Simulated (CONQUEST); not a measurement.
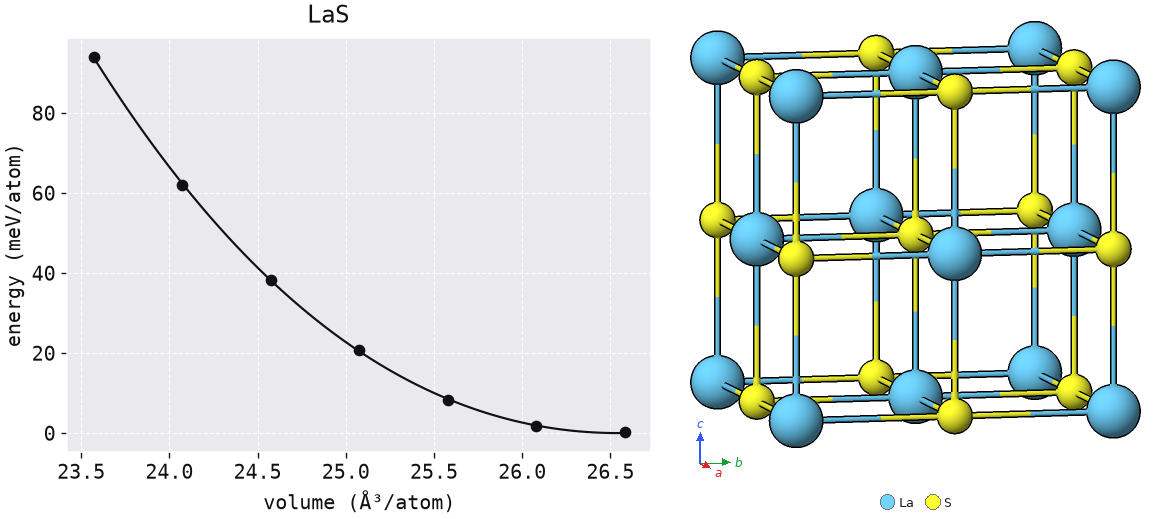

The plot gives the computed energy against volume for LaS, space group Fm-3m (No. 225). The conventional cell is drawn beside the plot.

Starting cell:
```
La S
1.0
     4.13940    0.00000    0.00000
     0.00000    4.13940    0.00000
     0.00000    0.00000    5.85400
La S
2 2
Direct
  0.00000 0.00000 0.00000
  0.50000 0.50000 0.50000
  0.00000 0.00000 0.50000
  0.50000 0.50000 0.00000
```

Calculation (CONQUEST 1.3): DFT in numerical atomic orbitals with pseudopotentials, no spin polarisation; energies at scaled volumes of the given cell, shape and fractions fixed, counted from the fit's minimum, third-order Birch-Murnaghan fit. Level: PBE.

- k mesh: 7×7×5
- occupations: Fermi–Dirac
- smearing width: 0.05 eV
- potentials: PseudoDojo NC PBE
- program settings: basis DZP, grid points 40,40,60

This calculation gives: equilibrium volume 26.54 Å³/atom and bulk modulus 72.9 GPa.

Now S is replaced by Te on all its sites, which gives LaTe in the same structure. The second calculation uses k mesh 6×6×4. How do these quantities change?

The equilibrium volume rises from 26.54 to 35.25 Å³/atom (+33 %) and the bulk modulus falls from 72.9 to 48.2 GPa (−34 %).

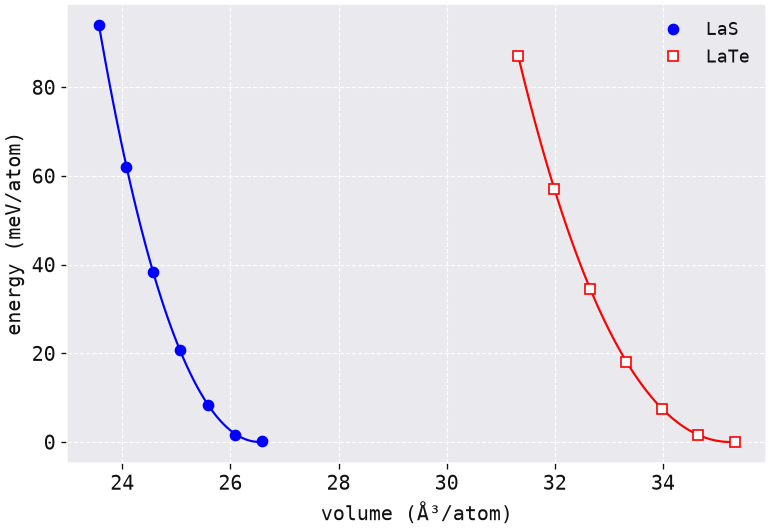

The two results together.

For both, limits of the calculation: the fit and the printed pressures may not fully agree, or the minimum may lie near the end of the range.

V0 and the bulk modulus come from third-order Birch–Murnaghan fits.

Of two timed runs behind this (PBE equation of state), the shorter took 6.8 min of wall time and the longer 7.6 min, on one thread of Intel Xeon 6975P-C (Granite Rapids) or Intel Xeon Platinum 8488C (Sapphire Rapids). The hosts were shared, so the times are rough.
